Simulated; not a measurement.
```
W N
1.0
     4.21614    0.00000    0.00000
     0.00000    4.21614    0.00000
     0.00000    0.00000    4.21614
W N
3 4
Direct
  0.50000 0.50000 0.00000
  0.00000 0.50000 0.50000
  0.50000 0.00000 0.50000
  0.50000 0.50000 0.51660
  0.50000 0.00000 0.00000
  0.00000 0.50000 0.00000
  0.00000 0.00000 0.50000
```

Space group P4mm; changed on purpose from its base cell (atom 4 (N) moved +0.070 A along Cartesian [0 0 1]); not relaxed (largest force 1.2 eV/Å).

The calculation used DFT PBE, scalar-relativistic, plane waves, PAW.

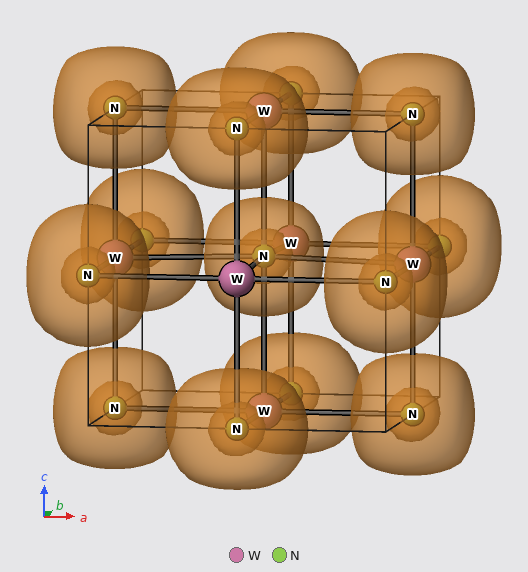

W3N4. Isosurface of the ELF at 0.6 (orange), seen slightly off an axis. Core shells and regions of very low density are left out. Sticks mark near contacts.

Q: Describe the localisation domains.

A: At this value the surface marks out four regions wrapped around N (the valence shell of each), counted in one cell of 7 atoms. Any copies at cell faces, edges or corners count once. Along the contacts the grid gives the following. W–N (2.04 Å): the ELF peaks at about 0.80 in the valence shell of N, 0.6 Å from its nucleus, and is about 0.20 at the midpoint. W–N (2.11 Å): the ELF peaks at about 0.80 in the valence shell of N, 0.6 Å from its nucleus, and is about 0.20 at the midpoint.

Q: Metal or insulator at this level of theory?

A: It has no gap at the Fermi level in this calculation; for some compounds with open d or f shells that is a failure of the functional, or of the magnetic order tried, and not a property.

Time and hardware: the PBE single point behind this (7 atoms in its input) took 9.6 s on 2 threads of Intel Xeon 6975P-C (Granite Rapids), with a peak memory of 0.56 GiB. The command was `dft run input.yaml --threads 2 --pin off --max-ram 5120MiB --backend cpu --events-out ev --progress --plain --runs-dir out`. The host was shared with other jobs. The program was a development build.
